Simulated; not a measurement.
Consider Fe.

Input

```
crystal:
  lattice:
    - [2.4549768192, 0.0, 0.0]
    - [1.2209522845, 2.3973476749, 0.0]
    - [0.0073766997, -0.0001635924, 4.3431498094]
  atoms:
    - { symbol: Fe, position: [0.86300463, 0.77051534, 0.7500009], spin: 0.75 }
    - { symbol: Fe, position: [0.13699537, 0.22948466, 0.2499991], spin: 0.75 }
magnetization:
  spin_polarized: true
kpoints:
  mp_grid: { grid: [13, 12, 7] }
scf:
  occupations: { method: fermi_dirac, width: 0.05 }
  lower_state_search: "off"
hamiltonian:
  xc: pbesol
  pseudopotentials: { kind: paw }
output:
  forces: true
  stress: true
  eigenvalues: true
  write_density: true
  write_potential: true
  elf: true
  volumetric_format: npy
```

Command:

```sh
dft run input.yaml --threads 1 --pin off --max-ram 3072MiB --backend cpu --events-out ev --progress --plain --runs-dir out
```

Below, planes, directions and counts refer to the cell of the magnetic structure (a = 2.45 Å, b = 4.79 Å, c = 4.34 Å, α = 90.00°, β = 89.90°, γ = 90.16°).

Space group P-1; a cell that goes back to a database of computed crystals (as listed there, or changed since), not necessarily the ambient phase; computed pressure about −16 GPa in this cell; spin-polarised.

Theory: DFT, PBEsol, PAW with the program's default frozen-core files, scalar-relativistic.

> What can the converged valence pseudo-density, electron localisation function and spin density tell about the bonding?

Fe–Fe (2.45 Å): ρ at the midpoint is about 0.36 e/Å³; the ELF is about 0.25 at the midpoint; no localised pair shows between them.
The largest spin moments sit on Fe: +2.7 μB (×4) in one cell of 4 atoms: parallel moments (a ferromagnetic arrangement) in this solution. The cell of the calculation (2 atoms) carries 5.3 μB of net spin moment.

> Metal or insulator at this level of theory?

It is metallic or semimetallic at this level of theory: no gap opens.

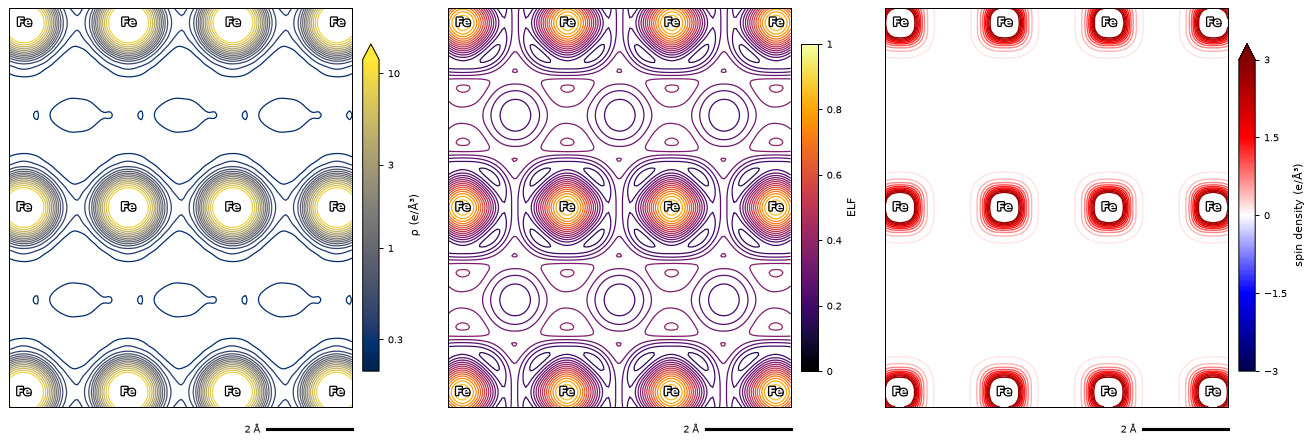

Computed valence pseudo-density, electron localisation function and spin density on the (010) plane of the cell of the magnetic structure, in this order. 

The density is the valence pseudo-density of a PAW calculation; it isn't the true density close to the nuclei.

Run time: the run behind this (2 atoms in its input) took 53 s (wall time) on one thread of Intel Xeon Platinum 8488C (Sapphire Rapids), with a peak memory of 0.67 GiB. The host was shared, and the program was a development build.
